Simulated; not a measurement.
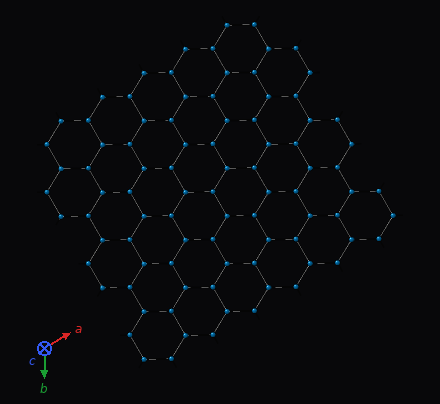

The picture shows a finite piece of the underlying net of a crystal structure, nodes on the atoms' positions. Nodes are coloured by topological kind. One layer is drawn. Short stubs are edges that leave the cut-out.

> What net is this?

A uninodal 3-connected, two-periodic (layers) net. It is the hcb net, known from graphene.

> Give point symbol and coordination sequence.

6^3, sequence 3, 6, 9, 12, 15, 18.

The net was derived as follows. CaGaSiH (space group P3m1, No. 156): a calculation's input that goes back to an entry of the Crystallography Open Database (an earlier step may have relaxed or displaced it). Bonds are taken as Ga–H below 2 Å and Ga–Si below 2.7 Å; Ca is left out of the net, as the electropositive filling of the structure. Atoms with one bond or none are removed and atoms with two bonds are replaced by edges, until no such atom is left. Ga and Si are 3-connected nodes. H drops out.

Timing: the LDA single point behind this (4 atoms in its input) needed 26 s of wall time on one thread (processor not recorded). The program was a development build.
